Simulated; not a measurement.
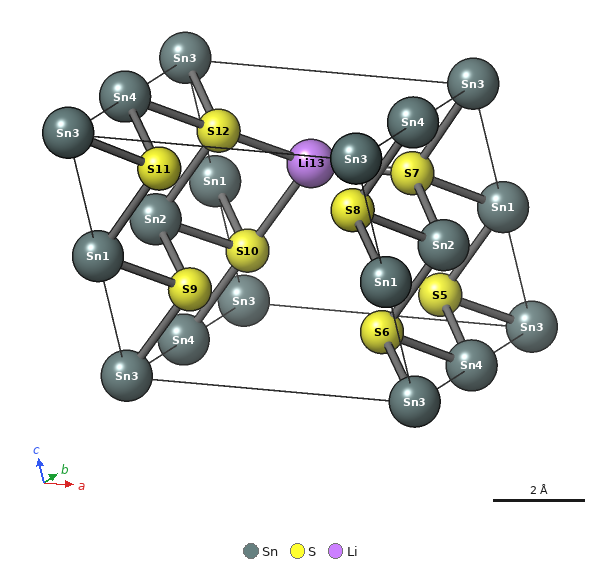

*The starting structure (ball-and-stick view of the cell of the calculation, seen slightly off an axis; atoms are numbered from 1 in the order of the input). An atom can appear more than once, as a periodic image.*

**Nudged elastic band of LiSn₄S₈ (charge +1) (part 1 of 2)**

LiSn₄S₈ (defect cell, 13 atoms in the cell, total charge +1), computed with DFT PBE, scalar-relativistic, plane waves, PAW, no spin polarisation.

The structure derives from a Materials Project entry. It belongs to a series of runs on one base structure; here: climbing-image band for the jump of Li by 2.29 A. Figures and captions count atoms from 1; the log counts them from 0 in places.

### Input file
```yaml
crystal:
  lattice:
    - [0.0, 0.0, -6.8276762004]
    - [7.406249828, 0.0, 0.0]
    - [-3.703124914, -6.4140004978, 0.0]
  atoms:
    - { symbol: Sn, position: [-4.42236e-05, 0.0022420287, 0.4977098348] }
    - { symbol: Sn, position: [4.42236e-05, 0.4942343181, 0.4976979059] }
    - { symbol: Sn, position: [-0.0003083862, 0.0022219768, 0.0056509747] }
    - { symbol: Sn, position: [-0.0059667534, 0.4996945686, 0.0005521338] }
    - { symbol: S, position: [0.783949884, 0.831585303, 0.1664159339] }
    - { symbol: S, position: [0.7839925275, 0.3336387648, 0.1664251655] }
    - { symbol: S, position: [0.7883091021, 0.8328723563, 0.6669850836] }
    - { symbol: S, position: [0.7841792771, 0.3336397142, 0.6684643373] }
    - { symbol: S, position: [0.2191934126, 0.1661544498, 0.3335748345] }
    - { symbol: S, position: [0.2157601454, 0.6683770594, 0.3379388364] }
    - { symbol: S, position: [0.2156052313, 0.1621967233, 0.8317221683] }
    - { symbol: S, position: [0.2156480681, 0.6683492946, 0.8317155853] }
    - { symbol: Li, position: [0.4366364059, 0.8342491311, 0.6690666426] }
total_charge: 1
basis:
  ecutwfc: 420
  xc_grid: 2
kpoints:
  mp_grid: { grid: [2, 2, 2], shift: [0.0, 0.0, 0.0] }
hamiltonian:
  xc: pbe
scf:
  occupations: { method: gaussian, width: 0.02 }
output:
  forces: true
neb:
  images: 5
  f_tol: 0.05
  max_iterations: 70
  order_check: false
  final_atoms:
    - { symbol: Sn, position: [-4.42236e-05, -0.0034635878, 0.4942343181] }
    - { symbol: Sn, position: [0.0059667534, 0.4991424348, 0.4996945686] }
    - { symbol: Sn, position: [0.0003083862, -0.0034289979, 0.0022219768] }
    - { symbol: Sn, position: [4.42236e-05, 0.5045321939, 0.0022420287] }
    - { symbol: S, position: [0.7808065874, 0.8325796154, 0.1661544498] }
    - { symbol: S, position: [0.7843947687, 0.3304745549, 0.1621967233] }
    - { symbol: S, position: [0.7843519319, 0.8366337093, 0.6683492946] }
    - { symbol: S, position: [0.7842398546, 0.330438223, 0.6683770594] }
    - { symbol: S, position: [0.2160074725, 0.1672135992, 0.3336387648] }
    - { symbol: S, position: [0.2158207229, 0.6651753769, 0.3336397142] }
    - { symbol: S, position: [0.2116908979, 0.1658872727, 0.8328723563] }
    - { symbol: S, position: [0.216050116, 0.6651693691, 0.831585303] }
    - { symbol: Li, position: [0.5633635941, 1.1651824885, 0.8342491311] }
```

Hardware: 4 threads of Arm Neoverse V1, 24 GiB of memory available, shared host.

Launch command:
```bash
dft run input.yaml --threads 4 --pin off --max-ram 10240MiB --backend cpu --events-out ev --progress --plain --runs-dir out
```

### The program's output
```
Warning: neb: disabling space-group detection — the band's intermediate images generally break the endpoint symmetry, so no spatial operation reduces the k-mesh or symmetrises the density, except that a semilocal band can use its path's symmetry ahead of convergence; time reversal is kept, so that k and −k are solved as one point where they differ and the mesh holds both, and exact exchange and, on two spinor components, a DFT+U term hold to it where the run has them: on two components no moment then forms, and a state that bears one, which a typed moment (crystal.atoms[].spin; refused beside efield: under a hybrid functional) reaches, can lie lower, under hf by electronvolts; crystal.symmetry.detect: false (a key that needs symmetry detection or time reversal refuses this as the deck is read) with time_reversal: false beside it drops time reversal too
Engine: dft, aarch64-unknown-linux-gnu
Pseudopotentials: kind: paw
Pseudopotential: Sn, paw, valence charge 14, recommended cutoff 420 eV (normal), Sn.paw
Pseudopotential: S, paw, valence charge 6, recommended cutoff 420 eV (normal), S.paw
Pseudopotential: Li, paw, valence charge 3, recommended cutoff 420 eV (normal), Li.paw
Functional definition: PBE
  parameter kappa = 0.804
  parameter beta = 0.06672455060314922
  exchange = pbe_x(kappa = kappa, mu = beta*pi^2/3)
  correlation = pbe_c(beta = beta)
parallel-image band execution: 4 concurrent image workers
NEB image 0
Crystal: 13 atoms, lattice volume = 324.340 Å³
Basis set: ecut = 420 eV, 6347 PW (Γ), exchange–correlation on 96×100×100 points (8 copies of the dense FFT grid, shifted against one another)
Bands: 66, of which v1, the nominal top of the filled ones, is band 53 counted from 1 (52 counted from 0)
Symmetry: 1 space group operations
k-points: 8
Non-local potential: Sn, projectors of the file, l = 0: 2, l = 1: 2, l = 2: 2, l = 3: 2
Non-local potential: S, projectors of the file, l = 0: 2, l = 1: 2, l = 2: 2
Non-local potential: Li, projectors of the file, l = 0: 3, l = 1: 2, l = 2: 1
PAW form: soft (Blöchl's): semilocal exchange-correlation on the pseudo side does not see the compensation charge
PAW one-centre angular grid: Sn, 590 points (default); XC on 64 Gauss nodes
PAW one-centre angular grid: S, 110 points (default); XC on 64 Gauss nodes
PAW one-centre angular grid: Li, 110 points (default); XC on 64 Gauss nodes
Initial density: superposition of atomic densities (neutral atoms scaled as one to the charged cell's electrons: chi_scale 0, normalization atom), corrected by the library's trained network
Initial wavefunctions: pseudopotential atomic-orbital guess
Functional: x = pbe(κ = 0.804, μ = 0.2195149727645171), c = pbe(β = 0.06672455060314922)
SCF iter   1: F=—  HF=-31530.720052 eV  |F-HF|=—  |Δ(HF+E_count)|=         —  Δρ=1.52e-2  dr2=1.93e0  ethr=1.77e-3  ⟨swp⟩=8.1  Hψ=2435  notcnv=0  defer=2
preconditioner: auto → Resta (q_TF=auto, 2.264 Å⁻¹)  ε∞=2.8  [insulator: Δε(μ)=1.238 eV  Ē_g=15.879 eV  σ=0.020 eV  W_gap=1.00  n_scr=70 (ndim 8)  ℏωp=21.0 eV  f_vac=0.135  D(μ)=0.00/eV (n_scr^D=0)  ε∞_Penn≈2.8]
SCF iter   2: F=—  HF=-31530.140122 eV  |F-HF|=—  |Δ(HF+E_count)|=   5.80e-1  Δρ=4.57e-3  dr2=9.72e-2  ethr=1.77e-3  ⟨swp⟩=3.4  Hψ=1059  notcnv=0  defer=72
SCF iter   3: F=—  HF=-31530.090776 eV  |F-HF|=—  |Δ(HF+E_count)|=   4.93e-2  Δρ=1.74e-3  dr2=1.67e-2  ethr=9.17e-5  ⟨swp⟩=2.2  Hψ=641  notcnv=0  defer=72
SCF iter   4: F=—  HF=-31530.081223 eV  |F-HF|=—  |Δ(HF+E_count)|=   9.55e-3  Δρ=3.23e-4  dr2=5.87e-4  ethr=1.58e-5  ⟨swp⟩=3.0  Hψ=904  notcnv=0  defer=72
SCF iter   5: F=—  HF=-31530.081452 eV  |F-HF|=—  |Δ(HF+E_count)|=   2.29e-4  Δρ=1.56e-4  dr2=1.56e-4  ethr=5.54e-7  ⟨swp⟩=2.0  Hψ=687  notcnv=0  defer=72
SCF iter   6: F=—  HF=-31530.081513 eV  |F-HF|=—  |Δ(HF+E_count)|=   6.15e-5  Δρ=6.75e-5  dr2=2.94e-5  ethr=1.47e-7  ⟨swp⟩=2.0  Hψ=696  notcnv=0  defer=72
SCF iter   7: F=—  HF=-31530.081374 eV  |F-HF|=—  |Δ(HF+E_count)|=   1.39e-4  Δρ=2.03e-5  dr2=2.49e-6  ethr=2.78e-8  ⟨swp⟩=2.0  Hψ=952  notcnv=0  defer=72
SCF iter   8: F=—  HF=-31530.081376 eV  |F-HF|=—  |Δ(HF+E_count)|=   1.66e-6  Δρ=7.13e-6  dr2=1.83e-7  ethr=2.35e-9  ⟨swp⟩=2.0  Hψ=674  notcnv=0  defer=72
SCF iter   9: F=-31530.081376 eV  HF=-31530.081376 eV  |F-HF|=2.76e-8  |Δ(HF+E_count)|=   6.67e-7  Δρ=1.51e-6  dr2=1.24e-8  ethr=9.43e-11  ⟨swp⟩=4.5  Hψ=1716  notcnv=0
SCF 1 converged in 9 iterations: F = -31530.081376 eV  dr2 = 1.24e-8
  greatest PAW one-centre occupation: 1.000 electrons in one spin orbital (limit 2), on the Li atom at site 12 (counted from 0), in its partial waves of l = 0
NSCF: frozen V_eff on 8 k-points
NEB image 6
SCF iter   1: F=—  HF=-31530.720151 eV  |F-HF|=—  |Δ(HF+E_count)|=         —  Δρ=1.52e-2  dr2=1.93e0  ethr=1.77e-3  ⟨swp⟩=8.0  Hψ=2444  notcnv=0  defer=2
SCF iter   2: F=—  HF=-31530.140141 eV  |F-HF|=—  |Δ(HF+E_count)|=   5.80e-1  Δρ=4.57e-3  dr2=9.72e-2  ethr=1.77e-3  ⟨swp⟩=3.4  Hψ=1061  notcnv=0  defer=72
SCF iter   3: F=—  HF=-31530.090780 eV  |F-HF|=—  |Δ(HF+E_count)|=   4.94e-2  Δρ=1.74e-3  dr2=1.68e-2  ethr=9.17e-5  ⟨swp⟩=2.2  Hψ=641  notcnv=0  defer=72
SCF iter   4: F=—  HF=-31530.081226 eV  |F-HF|=—  |Δ(HF+E_count)|=   9.55e-3  Δρ=3.24e-4  dr2=5.89e-4  ethr=1.58e-5  ⟨swp⟩=3.0  Hψ=904  notcnv=0  defer=72
SCF iter   5: F=—  HF=-31530.081451 eV  |F-HF|=—  |Δ(HF+E_count)|=   2.25e-4  Δρ=1.56e-4  dr2=1.57e-4  ethr=5.56e-7  ⟨swp⟩=2.0  Hψ=686  notcnv=0  defer=72
SCF iter   6: F=—  HF=-31530.081511 eV  |F-HF|=—  |Δ(HF+E_count)|=   5.98e-5  Δρ=6.73e-5  dr2=2.92e-5  ethr=1.48e-7  ⟨swp⟩=2.0  Hψ=696  notcnv=0  defer=72
SCF iter   7: F=—  HF=-31530.081374 eV  |F-HF|=—  |Δ(HF+E_count)|=   1.37e-4  Δρ=2.04e-5  dr2=2.52e-6  ethr=2.76e-8  ⟨swp⟩=2.0  Hψ=952  notcnv=0  defer=72
SCF iter   8: F=—  HF=-31530.081376 eV  |F-HF|=—  |Δ(HF+E_count)|=   1.66e-6  Δρ=7.13e-6  dr2=1.82e-7  ethr=2.38e-9  ⟨swp⟩=2.0  Hψ=674  notcnv=0  defer=72
SCF iter   9: F=-31530.081376 eV  HF=-31530.081376 eV  |F-HF|=2.70e-8  |Δ(HF+E_count)|=   6.70e-7  Δρ=1.50e-6  dr2=1.24e-8  ethr=9.43e-11  ⟨swp⟩=4.5  Hψ=1716  notcnv=0
SCF 2 converged in 9 iterations: F = -31530.081376 eV  dr2 = 1.24e-8
[... from here on the iterations of each SCF are left out, up to the last one ...]
NSCF: frozen V_eff on 8 k-points
NEB end point (image 0): max|allowed force component| = 1.464e-2 eV/Å (the criterion of neb.relax_end_points is 1.000e-2)
NEB end point (image 6): max|allowed force component| = 1.464e-2 eV/Å (the criterion of neb.relax_end_points is 1.000e-2)
NEB image 1
preconditioner: auto → Resta (q_TF=auto, 2.264 Å⁻¹)  ε∞=2.8  [insulator: Δε(μ)=1.265 eV  Ē_g=15.876 eV  σ=0.020 eV  W_gap=1.00  n_scr=70 (ndim 8)  ℏωp=21.0 eV  f_vac=0.134  D(μ)=0.00/eV (n_scr^D=0)  ε∞_Penn≈2.8]
SCF 3 converged in 9 iterations: F = -31530.021171 eV  dr2 = 1.44e-8
NEB image 2
preconditioner: auto → Resta (q_TF=auto, 2.264 Å⁻¹)  ε∞=2.8  [insulator: Δε(μ)=1.307 eV  Ē_g=15.873 eV  σ=0.020 eV  W_gap=1.00  n_scr=70 (ndim 8)  ℏωp=21.0 eV  f_vac=0.132  D(μ)=0.00/eV (n_scr^D=0)  ε∞_Penn≈2.8]
SCF 4 converged in 9 iterations: F = -31529.911102 eV  dr2 = 1.25e-8
NEB image 3
preconditioner: auto → Resta (q_TF=auto, 2.264 Å⁻¹)  ε∞=2.8  [insulator: Δε(μ)=1.349 eV  Ē_g=15.872 eV  σ=0.020 eV  W_gap=1.00  n_scr=70 (ndim 8)  ℏωp=21.0 eV  f_vac=0.131  D(μ)=0.00/eV (n_scr^D=0)  ε∞_Penn≈2.8]
SCF 5 converged in 9 iterations: F = -31529.857938 eV  dr2 = 8.05e-9
NEB image 4
SCF 6 converged in 9 iterations: F = -31529.911575 eV  dr2 = 1.24e-8
NEB image 5
SCF 7 converged in 9 iterations: F = -31530.021694 eV  dr2 = 1.44e-8
NEB iter   1: max|band force component| = 5.209e-1 eV/Å  barrier→ = 0.2234 eV  barrier← = 0.2234 eV  Δτ_max = 0.0868 Å  (63 SCF iters)
NEB image 1
Initial density: handed on by an earlier stage of this run
Initial wavefunctions: those handed on with the density
preconditioner: auto → Resta (q_TF=auto, 2.264 Å⁻¹)  ε∞=2.8  [insulator: Δε(μ)=1.318 eV  Ē_g=15.460 eV  σ=0.020 eV  W_gap=1.00  n_scr=70 (ndim 8)  ℏωp=21.0 eV  f_vac=0.147  D(μ)=0.00/eV (n_scr^D=0)  ε∞_Penn≈2.8]
SCF 8 converged in 8 iterations: F = -31530.011498 eV  dr2 = 1.79e-8
NEB image 2
preconditioner: auto → Resta (q_TF=auto, 2.264 Å⁻¹)  ε∞=2.8  [insulator: Δε(μ)=1.398 eV  Ē_g=15.462 eV  σ=0.020 eV  W_gap=1.00  n_scr=70 (ndim 8)  ℏωp=21.0 eV  f_vac=0.147  D(μ)=0.00/eV (n_scr^D=0)  ε∞_Penn≈2.8]
SCF 9 converged in 8 iterations: F = -31529.901090 eV  dr2 = 2.85e-8
NEB image 3
preconditioner: auto → Resta (q_TF=auto, 2.264 Å⁻¹)  ε∞=2.8  [insulator: Δε(μ)=1.470 eV  Ē_g=15.463 eV  σ=0.020 eV  W_gap=1.00  n_scr=70 (ndim 8)  ℏωp=21.0 eV  f_vac=0.148  D(μ)=0.00/eV (n_scr^D=0)  ε∞_Penn≈2.8]
SCF 10 converged in 8 iterations: F = -31529.851720 eV  dr2 = 4.81e-8
NEB image 4
preconditioner: auto → Resta (q_TF=auto, 2.264 Å⁻¹)  ε∞=2.8  [insulator: Δε(μ)=1.397 eV  Ē_g=15.462 eV  σ=0.020 eV  W_gap=1.00  n_scr=70 (ndim 8)  ℏωp=21.0 eV  f_vac=0.147  D(μ)=0.00/eV (n_scr^D=0)  ε∞_Penn≈2.8]
SCF 11 converged in 8 iterations: F = -31529.901705 eV  dr2 = 2.99e-8
NEB image 5
preconditioner: auto → Resta (q_TF=auto, 2.264 Å⁻¹)  ε∞=2.8  [insulator: Δε(μ)=1.317 eV  Ē_g=15.460 eV  σ=0.020 eV  W_gap=1.00  n_scr=70 (ndim 8)  ℏωp=21.0 eV  f_vac=0.147  D(μ)=0.00/eV (n_scr^D=0)  ε∞_Penn≈2.8]
SCF 12 converged in 8 iterations: F = -31530.012262 eV  dr2 = 1.84e-8
NEB iter   2: max|band force component| = 5.925e-1 eV/Å  barrier→ = 0.2297 eV  barrier← = 0.2297 eV  Δτ_max = 0.0448 Å  (40 SCF iters)
[... from here on the SCF iterations and repeated set-up lines of each step are left out, up to the last step ...]
NEB image 1
SCF 13 converged in 7 iterations: F = -31530.035361 eV  dr2 = 9.06e-8
NEB image 2
SCF 14 converged in 8 iterations: F = -31529.947584 eV  dr2 = 1.57e-8
NEB image 3
SCF 15 converged in 8 iterations: F = -31529.906171 eV  dr2 = 1.34e-8
NEB image 4
SCF 16 converged in 8 iterations: F = -31529.948320 eV  dr2 = 1.61e-8
NEB image 5
SCF 17 converged in 7 iterations: F = -31530.036157 eV  dr2 = 9.04e-8
NEB iter   3: max|band force component| = 6.926e-2 eV/Å  barrier→ = 0.1752 eV  barrier← = 0.1752 eV  CI = image 3  Δτ_max = 0.0089 Å  (38 SCF iters)
NEB image 1
SCF 18 converged in 5 iterations: F = -31530.036465 eV  dr2 = 7.12e-8
NEB image 2
SCF 19 converged in 6 iterations: F = -31529.949269 eV  dr2 = 1.91e-8
NEB image 3
SCF 20 converged in 5 iterations: F = -31529.907565 eV  dr2 = 9.25e-8
NEB image 4
SCF 21 converged in 6 iterations: F = -31529.949552 eV  dr2 = 1.87e-8
NEB image 5
SCF 22 converged in 5 iterations: F = -31530.037029 eV  dr2 = 7.29e-8
NEB iter   4: max|band force component| = 5.473e-2 eV/Å  barrier→ = 0.1738 eV  barrier← = 0.1738 eV  CI = image 3  Δτ_max = 0.0186 Å  (27 SCF iters)
NEB image 1
SCF 23 converged in 6 iterations: F = -31530.036992 eV  dr2 = 3.03e-8
NEB image 2
SCF 24 converged in 6 iterations: F = -31529.950384 eV  dr2 = 6.44e-8
NEB image 3
SCF 25 converged in 6 iterations: F = -31529.908763 eV  dr2 = 5.28e-8
NEB image 4
SCF 26 converged in 6 iterations: F = -31529.950661 eV  dr2 = 6.32e-8
NEB image 5
SCF 27 converged in 6 iterations: F = -31530.037553 eV  dr2 = 2.95e-8
NEB iter   5: max|band force component| = 2.924e-2 eV/Å  barrier→ = 0.1726 eV  barrier← = 0.1726 eV  CI = image 3  Δτ_max = 0.0879 Å  (30 SCF iters)
NEB image 3
SCF 28 converged in 7 iterations: F = -31529.912114 eV  dr2 = 1.54e-8
NEB iter   6: max|band force component| = 7.946e-2 eV/Å  barrier→ = 0.1693 eV  barrier← = 0.1693 eV  CI = image 3  Δτ_max = 0.0880 Å  (7 SCF iters)
NEB image 1
SCF 29 converged in 7 iterations: F = -31530.038057 eV  dr2 = 2.71e-8
NEB image 2
SCF 30 converged in 7 iterations: F = -31529.952933 eV  dr2 = 3.34e-8
NEB image 3
SCF 31 converged in 7 iterations: F = -31529.918771 eV  dr2 = 1.80e-8
NEB image 4
SCF 32 converged in 7 iterations: F = -31529.953172 eV  dr2 = 3.52e-8
NEB image 5
SCF 33 converged in 7 iterations: F = -31530.038519 eV  dr2 = 2.63e-8
NEB iter   7: max|band force component| = 8.634e-2 eV/Å  barrier→ = 0.1626 eV  barrier← = 0.1626 eV  CI = image 3  Δτ_max = 0.0879 Å  (35 SCF iters)
NEB image 1
SCF 34 converged in 7 iterations: F = -31530.043102 eV  dr2 = 5.72e-8
NEB image 2
SCF 35 converged in 7 iterations: F = -31529.960896 eV  dr2 = 4.55e-8
NEB image 3
SCF 36 converged in 7 iterations: F = -31529.928371 eV  dr2 = 2.88e-8
NEB image 4
SCF 37 converged in 7 iterations: F = -31529.961094 eV  dr2 = 4.49e-8
NEB image 5
SCF 38 converged in 7 iterations: F = -31530.043431 eV  dr2 = 5.72e-8
NEB iter   8: max|band force component| = 1.132e-1 eV/Å  barrier→ = 0.1530 eV  barrier← = 0.1530 eV  CI = image 3  Δτ_max = 0.0878 Å  (35 SCF iters)
NEB image 1
SCF 39 converged in 7 iterations: F = -31530.049464 eV  dr2 = 6.96e-8
NEB image 2
SCF 40 converged in 7 iterations: F = -31529.972876 eV  dr2 = 5.46e-8
NEB image 3
SCF 41 converged in 7 iterations: F = -31529.940358 eV  dr2 = 3.65e-8
NEB image 4
SCF 42 converged in 7 iterations: F = -31529.973028 eV  dr2 = 5.41e-8
NEB image 5
SCF 43 converged in 7 iterations: F = -31530.049643 eV  dr2 = 6.97e-8
NEB iter   9: max|band force component| = 1.348e-1 eV/Å  barrier→ = 0.1410 eV  barrier← = 0.1410 eV  CI = image 3  Δτ_max = 0.1735 Å  (35 SCF iters)
NEB image 1
SCF 44 converged in 8 iterations: F = -31530.053604 eV  dr2 = 3.37e-8
NEB image 2
SCF 45 converged in 8 iterations: F = -31530.000835 eV  dr2 = 3.19e-8
NEB image 3
SCF 46 converged in 8 iterations: F = -31529.968130 eV  dr2 = 2.92e-8
NEB image 4
SCF 47 converged in 8 iterations: F = -31530.000825 eV  dr2 = 3.18e-8
NEB image 5
SCF 48 converged in 8 iterations: F = -31530.053614 eV  dr2 = 3.37e-8
NEB iter  10: max|band force component| = 1.484e-1 eV/Å  barrier→ = 0.1132 eV  barrier← = 0.1132 eV  CI = image 3  Δτ_max = 0.1958 Å  (40 SCF iters)
NEB image 1
SCF 49 converged in 6 iterations: F = -31530.052403 eV  dr2 = 9.69e-8
NEB image 2
SCF 50 converged in 8 iterations: F = -31530.025735 eV  dr2 = 4.48e-8
NEB image 3
SCF 51 converged in 8 iterations: F = -31529.999132 eV  dr2 = 3.89e-8
NEB image 4
SCF 52 converged in 8 iterations: F = -31530.025718 eV  dr2 = 4.51e-8
NEB image 5
SCF 53 converged in 6 iterations: F = -31530.052396 eV  dr2 = 9.75e-8
NEB iter  11: max|band force component| = 1.329e-1 eV/Å  barrier→ = 0.0822 eV  barrier← = 0.0822 eV  CI = image 3  Δτ_max = 0.1962 Å  (36 SCF iters)
NEB image 1
SCF 54 converged in 7 iterations: F = -31530.050121 eV  dr2 = 2.79e-8
NEB image 2
SCF 55 converged in 8 iterations: F = -31530.038453 eV  dr2 = 4.92e-8
NEB image 3
SCF 56 converged in 8 iterations: F = -31530.021758 eV  dr2 = 4.72e-8
NEB image 4
SCF 57 converged in 8 iterations: F = -31530.038410 eV  dr2 = 4.95e-8
NEB image 5
SCF 58 converged in 7 iterations: F = -31530.050099 eV  dr2 = 2.83e-8
NEB iter  12: max|band force component| = 1.275e-1 eV/Å  barrier→ = 0.0596 eV  barrier← = 0.0596 eV  CI = image 3  Δτ_max = 0.1960 Å  (38 SCF iters)
NEB image 1
SCF 59 converged in 6 iterations: F = -31530.048960 eV  dr2 = 4.28e-8
NEB image 2
SCF 60 converged in 7 iterations: F = -31530.042477 eV  dr2 = 3.45e-8
NEB image 3
SCF 61 converged in 8 iterations: F = -31530.037080 eV  dr2 = 5.49e-8
NEB image 4
SCF 62 converged in 7 iterations: F = -31530.042463 eV  dr2 = 3.41e-8
NEB image 5
SCF 63 converged in 6 iterations: F = -31530.048951 eV  dr2 = 4.18e-8
NEB iter  13: max|band force component| = 5.404e-2 eV/Å  barrier→ = 0.0443 eV  barrier← = 0.0443 eV  CI = image 3  Δτ_max = 0.0595 Å  (34 SCF iters)
NEB image 1
SCF 64 converged in 5 iterations: F = -31530.048280 eV  dr2 = 8.52e-8
NEB image 2
SCF 65 converged in 7 iterations: F = -31530.043240 eV  dr2 = 3.81e-8
NEB image 3
SCF 66 converged in 7 iterations: F = -31530.039707 eV  dr2 = 1.81e-8
NEB image 4
SCF 67 converged in 7 iterations: F = -31530.043243 eV  dr2 = 3.74e-8
NEB image 5
SCF 68 converged in 5 iterations: F = -31530.048286 eV  dr2 = 7.87e-8
NEB iter  14: max|band force component| = 6.987e-2 eV/Å  barrier→ = 0.0417 eV  barrier← = 0.0417 eV  CI = image 3  Δτ_max = 0.0298 Å  (31 SCF iters)
NEB image 1
preconditioner: auto → Resta (q_TF=auto, 2.264 Å⁻¹)  ε∞=2.8  [insulator: Δε(μ)=1.378 eV  Ē_g=15.460 eV  σ=0.020 eV  W_gap=1.00  n_scr=70 (ndim 8)  ℏωp=21.0 eV  f_vac=0.147  D(μ)=0.00/eV (n_scr^D=0)  ε∞_Penn≈2.8]
SCF 69 converged in 5 iterations: F = -31530.048139 eV  dr2 = 1.71e-8
NEB image 2
preconditioner: auto → Resta (q_TF=auto, 2.264 Å⁻¹)  ε∞=2.9  [insulator: Δε(μ)=1.448 eV  Ē_g=15.447 eV  σ=0.020 eV  W_gap=1.00  n_scr=70 (ndim 8)  ℏωp=21.0 eV  f_vac=0.142  D(μ)=0.00/eV (n_scr^D=0)  ε∞_Penn≈2.9]
SCF 70 converged in 6 iterations: F = -31530.044172 eV  dr2 = 3.66e-8
NEB image 3
preconditioner: auto → Resta (q_TF=auto, 2.264 Å⁻¹)  ε∞=2.9  [insulator: Δε(μ)=1.478 eV  Ē_g=15.431 eV  σ=0.020 eV  W_gap=1.00  n_scr=70 (ndim 8)  ℏωp=21.0 eV  f_vac=0.136  D(μ)=0.00/eV (n_scr^D=0)  ε∞_Penn≈2.9]
SCF 71 converged in 6 iterations: F = -31530.040197 eV  dr2 = 3.88e-8
NEB image 4
SCF 72 converged in 6 iterations: F = -31530.044171 eV  dr2 = 3.79e-8
NEB image 5
iter 1 solved again at ethr=4.48e-8 eV; its pass at ethr=3.10e-3 eV (dr2=4.75e-5 eV) is discarded
SCF iter   1: F=—  HF=-31530.048298 eV  |F-HF|=—  |Δ(HF+E_count)|=         —  Δρ=1.51e-4  dr2=4.81e-5  ethr=4.48e-8  ⟨swp⟩=2.1  Hψ=1813  notcnv=0
SCF iter   2: F=—  HF=-31530.048141 eV  |F-HF|=—  |Δ(HF+E_count)|=   1.57e-4  Δρ=6.60e-5  dr2=8.36e-6  ethr=4.48e-8  ⟨swp⟩=2.0  Hψ=666  notcnv=0
SCF iter   3: F=—  HF=-31530.048141 eV  |F-HF|=—  |Δ(HF+E_count)|=   6.73e-7  Δρ=1.67e-5  dr2=9.48e-7  ethr=7.89e-9  ⟨swp⟩=2.1  Hψ=927  notcnv=0
SCF iter   4: F=—  HF=-31530.048141 eV  |F-HF|=—  |Δ(HF+E_count)|=   2.11e-7  Δρ=5.99e-6  dr2=2.33e-7  ethr=8.94e-10  ⟨swp⟩=2.1  Hψ=743  notcnv=0
SCF iter   5: F=-31530.048141 eV  HF=-31530.048141 eV  |F-HF|=1.08e-9  |Δ(HF+E_count)|=   1.19e-8  Δρ=1.82e-6  dr2=1.85e-8  ethr=9.43e-11  ⟨swp⟩=5.0  Hψ=1801  notcnv=0
SCF 73 converged in 5 iterations: F = -31530.048141 eV  dr2 = 1.85e-8
NEB image 1
NSCF: frozen V_eff on 8 k-points
NEB image 2
NSCF: frozen V_eff on 8 k-points
NEB image 4
NSCF: frozen V_eff on 8 k-points
NEB image 5
NSCF: frozen V_eff on 8 k-points
NEB image 3
NSCF: frozen V_eff on 8 k-points
the band table was solved once a step of the walk had ended and its energy, with any forces and stress, was formed, with the checks that follow a solve (2491 applications of the Hamiltonian). They found nothing against the state; the energy, forces and stress were not computed again (output.eigenvalues in the input reference)
NEB iter  15: max|band force component| = 1.322e-2 eV/Å  barrier→ = 0.0412 eV  barrier← = 0.0412 eV  CI = image 3  Δτ_max = 0.0000 Å  (28 SCF iters)
```

The PBE path search behind this (13 atoms in its input) took 3.9 min on 4 threads of Arm Neoverse V1. The machine was shared, and the program was a development build.
